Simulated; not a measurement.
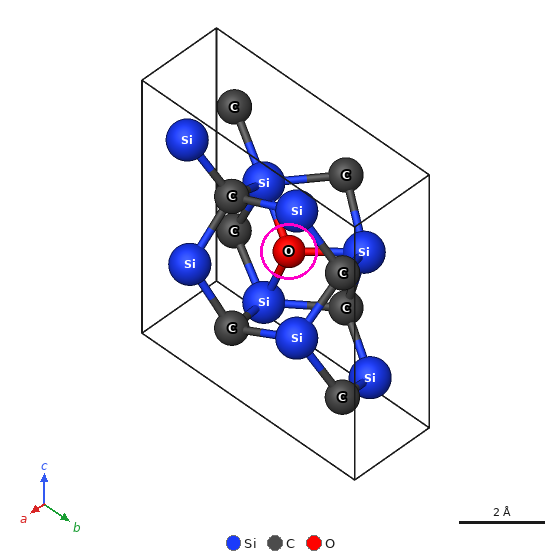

Ball-and-stick drawing of the structure, looking slightly off an axis. The wireframe shows the supercell. The host is SiC, in a cell of 16 sites, and the cell carries a charge of -2. A ring marks the defect's site.

Where does the cell differ from the host, and how?

An interstitial oxygen atom. It is bonded to three Si in a trigonal pyramidal arrangement at about 1.8 Å.

The atoms were relaxed in the host's cell with DFT PBE, scalar-relativistic, plane waves, PAW.

The PBE relaxation behind this (17 atoms in its input) needed 12 s of wall time on 4 threads of Arm Neoverse V1, with a peak memory of 0.53 GiB. The machine was shared, and the program was a development build.
